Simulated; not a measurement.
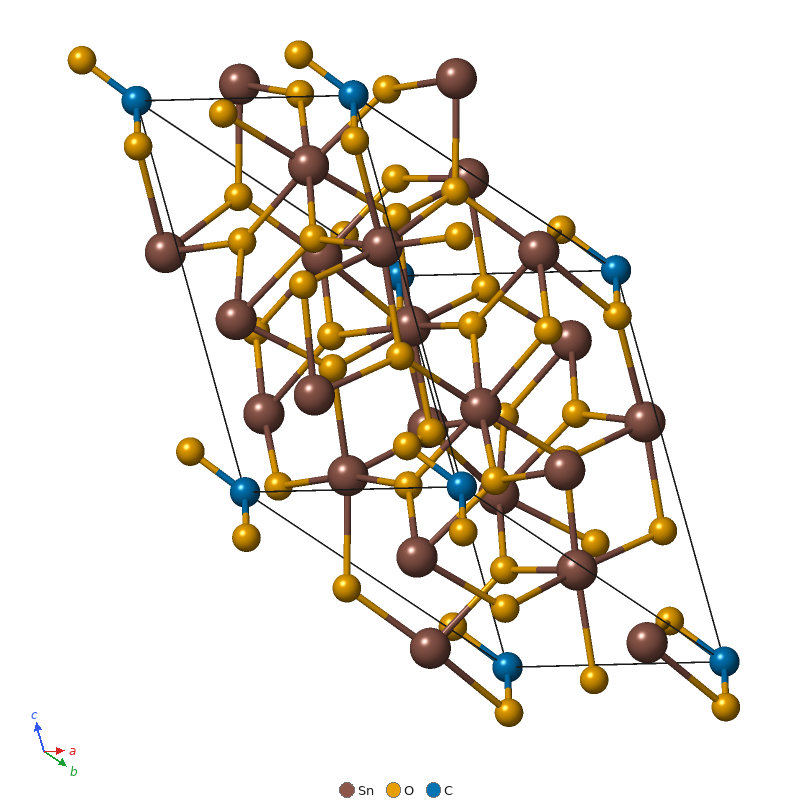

Ball-and-stick representation of a periodic structure, projected from a general direction. The edges of the simulation cell are marked. The first bonded neighbours in the surrounding cells are also shown. Cell: a = 6.827 Å, b = 6.827 Å, c = 8.077 Å, α = 114.99°, β = 114.99°, γ = 90.02°.

Notes on the structure:

- It has the composition Sn$_{8}$CO$_{16}$.
- Symmetry: P1 (translations only).
- Atoms per cell: 25 (8 Sn, 1 C, 16 O).

It goes back to a structure listed in the Materials Project, repeated into a supercell with a point defect put in. The atoms were relaxed in a fixed cell with the program, DFT PBE, scalar-relativistic, plane waves, PAW.

Cost: the PBE relaxation behind this (25 atoms in its input) took 11 min of wall time on 4 threads of Arm Neoverse V1, with a peak memory of 1.4 GiB. The host was shared, so the time is rough. The program was a development build.
